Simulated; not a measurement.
System: AlGaAs₂, space group R3m, 4 atoms in the primitive cell, relaxed with r2SCAN; a = 4.013 Å, c = 19.639 Å (hexagonal axes). Starting point: r2SCAN, built-in PAW set, no spin polarisation, no spin-orbit coupling, 4×4×4 k mesh, 500 eV cutoff, fixed occupations. Many-body step: G0W0 with empty bands 148, screening cutoff 80 eV and frequency treatment contour deformation.

In r2SCAN the smallest gap over these k points is 1.34 eV, with direct gaps of 1.34 eV at Γ, 2.47 eV at Z and 2.66 eV at F.

Q: What does G0W0 give?

A: Over the k points that were corrected, the smallest gap goes from 1.34 eV in r2SCAN (direct at Γ) to 1.96 eV in G0W0 (direct at Γ), a change of +0.62 eV (+47 %). Counted from the valence top, the lowest empty level moves by +0.62 eV at Γ, +0.59 eV at Z and +0.40 eV at F; over the 7 points that were corrected the shifts run from +0.32 to +0.62 eV: a spread of 0.30 eV on a mean of 0.48 eV, so one scissor shift doesn't describe this level. Only two empty levels a point were corrected, so a higher one could drop under them. The top filled level also moves against the valence top, by −0.08 eV at L. Down to 1.9 eV under the top, the filled levels drop by about 0.05 eV more for each eV of depth, so the valence band is stretched by about 5 %.

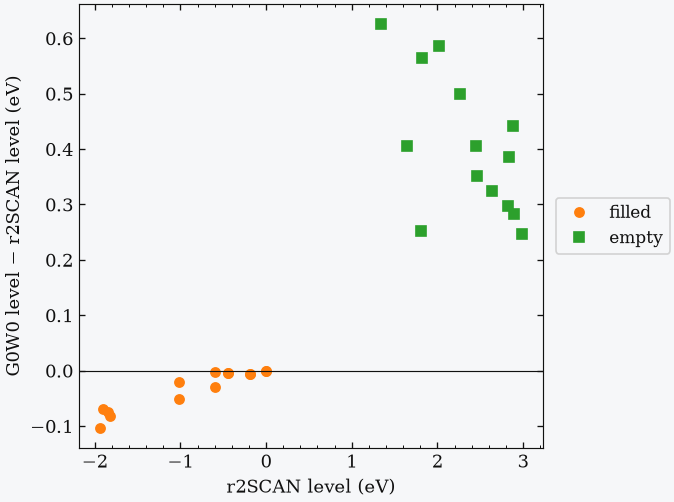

Change of each level from r2SCAN to G0W0 against its r2SCAN energy, both sets counted from their own valence top.

| k point | r2SCAN direct gap (eV) | G0W0 direct gap (eV) |
| --- | --- | --- |
| Γ | 1.34 | 1.96 |
| Z | 2.47 | 3.06 |
| F | 2.66 | 3.09 |

The k mesh is coarse (spacing up to 0.46 Å⁻¹), so the values aren't converged. The filled d shell of Ga makes such GW gaps lie low. Spin-orbit coupling is left out, which matters for As. The PAW data sets were made with another functional. The cell comes from a database of computed structures, and whether it is the stable form of this composition wasn't checked. Bands, cutoffs and mesh are finite, so these values aren't at the basis limit.

Run time: the run behind this (4 atoms in its input) took 2.9 min on 2 threads of Arm Neoverse V1, with a peak memory of 1 GiB. Launch command: `dft run input.yaml --threads 2 --pin off --max-ram 3686MiB --backend cpu --events-out ev --progress --plain --runs-dir out`. The host was shared, and the program was a development build.
